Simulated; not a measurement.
## Energy of V$_{3}$Pt along an even scaling of the cell

System: V$_{3}$Pt (Pm-3m, 4 atoms in the cell).
Method: DFT PBE, scalar-relativistic, plane waves, PAW, no spin polarisation.

The 6 runs differ only in the geometry, by an even scaling of the cell at fixed fractional positions. The structure derives from an entry of the Crystallography Open Database.

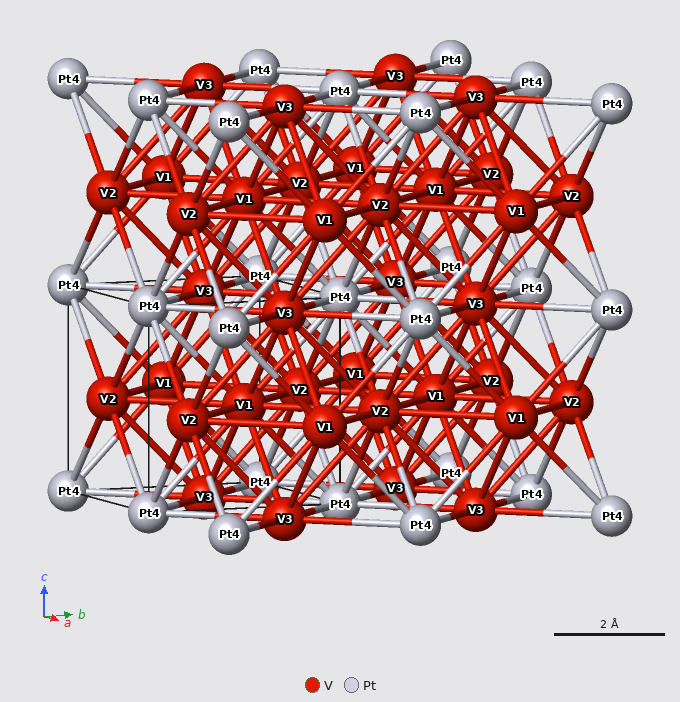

Figure 1. The structure of run 4 (ball-and-stick view of the cell of the calculation, repeated 2 × 2 × 2, seen slightly off an axis; atoms are numbered from 1 in the order of the input).

**Input of run 4**
```yaml
crystal:
  lattice:
    - [3.7913511884, 0.0, 0.0]
    - [0.0, 3.7913511884, 0.0]
    - [0.0, 0.0, 3.7913511884]
  atoms:
    - { symbol: V, position: [0.0, 0.5, 0.5] }
    - { symbol: V, position: [0.5, 0.0, 0.5] }
    - { symbol: V, position: [0.5, 0.5, 0.0] }
    - { symbol: Pt, position: [0.0, 0.0, 0.0] }
basis:
  ecutwfc: 420
kpoints:
  mp_grid: { grid: [12, 12, 12] }
hamiltonian:
  xc: pbe
scf:
  occupations: { method: gaussian, width: 0.1 }
output:
  forces: true
  stress: true
  eigenvalues: true
```

Command:
```bash
dft run input.yaml --threads 1 --pin off --max-ram 2560MiB --backend cpu --events-out ev --progress --plain --runs-dir out
```

Run 3 differs from it as follows:
```diff
-    - [3.7913511884, 0.0, 0.0]
-    - [0.0, 3.7913511884, 0.0]
-    - [0.0, 0.0, 3.7913511884]
+    - [3.7518550746, 0.0, 0.0]
+    - [0.0, 3.7518550746, 0.0]
+    - [0.0, 0.0, 3.7518550746]
```

**Results, with one run withheld**

| run | volume per atom (Å³) | free energy per atom, from the lowest run given (meV) | pressure (GPa) |
| --- | --- | --- | --- |
| 1 | 12.360 | 158.97 | 35.49 |
| 2 | 12.782 | 80.63 | 24.39 |
| 3 | 13.203 | ? | ? |
| 4 | 13.625 | 0.89 | 6.87 |
| 5 | 14.467 | 0.00 | −5.85 |
| 6 | 15.451 | 69.95 | −16.28 |

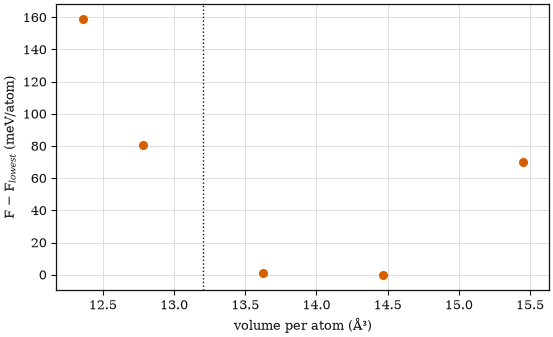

Figure 2. Free energy per atom of the runs given; the dotted line marks run 3.

Estimate the energy of run 3 from the others.

A cubic polynomial in V^(−2/3) (the Birch–Murnaghan form), fitted to the 5 runs given, misses them by at most 0.06 meV per atom. With x = V^(−2/3) − 0.17498 Å⁻², it reads F = −0.56385 + 4541.5 x + 7.0948e+05 x² + 6.2334e+05 x³ (meV per atom). At run 3 it gives 29.33 meV per atom, and the run itself gives 29.27. The slope of the fit gives a pressure −dF/dV of 14.91 GPa there, and the run prints 14.93 GPa. The fit has its minimum at 14.047 Å³ per atom, where V d²F/dV² gives 210 GPa: the bulk modulus at this level, since symmetry fixes the shape and the positions.

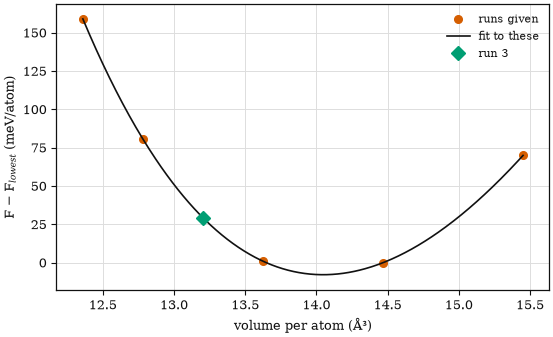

Figure 3. The fit and the withheld run.

**Output, shortened to warnings, some set-up lines, iterations and results (run 3)**
```
Basis set: ecut = 420 eV, 1021 PW (Γ), exchange–correlation on 54×54×54 points (8 copies of the dense FFT grid, shifted against one another)
Symmetry: 48 space group operations
k-points: 84 of 1728
Initial density: superposition of atomic densities (neutral atoms: chi_scale 0, normalization atom), corrected by the library's trained network
[...]
SCF iter   1: F=—  HF=-21261.095742 eV  |F-HF|=—  |Δ(HF+E_count)|=         —  Δρ=8.09e-3  dr2=2.72e-2  ethr=1.77e-3  ⟨swp⟩=3.9  Hψ=9209  notcnv=0
SCF iter   2: F=—  HF=-21261.089240 eV  |F-HF|=—  |Δ(HF+E_count)|=   6.50e-3  Δρ=3.56e-3  dr2=8.11e-3  ethr=4.78e-5  ⟨swp⟩=1.5  Hψ=3743  notcnv=0
SCF iter   3: F=—  HF=-21261.087084 eV  |F-HF|=—  |Δ(HF+E_count)|=   2.16e-3  Δρ=8.30e-4  dr2=6.20e-4  ethr=1.42e-5  ⟨swp⟩=2.1  Hψ=3592  notcnv=0
SCF iter   4: F=—  HF=-21261.086923 eV  |F-HF|=—  |Δ(HF+E_count)|=   1.61e-4  Δρ=2.10e-4  dr2=3.23e-5  ethr=1.09e-6  ⟨swp⟩=2.0  Hψ=3642  notcnv=0
SCF iter   5: F=—  HF=-21261.086919 eV  |F-HF|=—  |Δ(HF+E_count)|=   4.64e-6  Δρ=5.62e-5  dr2=9.72e-7  ethr=5.67e-8  ⟨swp⟩=2.0  Hψ=3904  notcnv=0
SCF iter   6: F=-21261.086919 eV  HF=-21261.086919 eV  |F-HF|=2.22e-8  |Δ(HF+E_count)|=   1.33e-7  Δρ=1.12e-5  dr2=5.63e-8  ethr=1.75e-10  ⟨swp⟩=6.4  Hψ=11068  notcnv=0
SCF 1 converged in 6 iterations: F = -21261.086919 eV  dr2 = 5.63e-8
SCF converged after 6 iterations
Free energy (F): -21261.086919 eV
Harris-Foulkes:  -21261.086919 eV  (|F-HF|=2.22e-8)
Internal energy: -21261.054193 eV  (E = F + TS)
E sigma→0 (E₀):  -21261.070556 eV
Entropy (-TS):   -0.032726 eV (-8.182 meV/atom)
Fermi energy:    19.876199 eV
--- Per-component energies (eV) ---
  E_band       = -524.299128
  E_kinetic    = 1653.263903
  E_local      = -4043.983145  (includes V_loc(G=0)·N_el)
  E_nonlocal   = 59.696762
  E_hartree    = 1746.555127
  E_xc         = -657.092384
  E_vxc        = -804.314824  (∫ρ·V_xc dr)
  E_paw        = -12791.892773  (= ΣΔE_a)
  E_vpaw       = -882.070662  (= ΣTr[D̂ρ^β])
  E_aug_tail   = 0.000922  (compensation charges beyond the density's cutoff)
  E_ewald      = -7227.602605
  E_smearing   = -0.032726  (= −TS)
  E_closure    = -0.000000  (closes the sum)
  Σ components = -21261.086919   (vs F -21261.086919, Δ=0.00e0)
--- Forces (eV/Å), atoms counted from 1 ---
  atom   1  V      0.00000000     0.00000000     0.00000000
  atom   2  V     -0.00000000    -0.00000000     0.00000000
  atom   3  V      0.00000000    -0.00000000     0.00000000
  atom   4  Pt     0.00000000     0.00000000    -0.00000000
  max |Σ_I F_I| component: 8.51e-29 eV/Å
--- Stress (GPa, compression-positive) ---
       14.928219      -0.000000       0.000000
        0.000000      14.928219       0.000000
        0.000000       0.000000      14.928219
  P = ⅓ Tr σ = 14.9282 GPa (149.282 kbar)
```

Notes: The run has no spin polarisation, so a magnetic state may lie lower. Spin–orbit coupling is left out, which matters for Pt.

Time and hardware: 6 timed runs behind this (PBE single point; inputs of 4 atoms) needed 7.9 to 9.6 s of wall time each (median 8.2 s), on one thread (processor not recorded). The program was a development build.
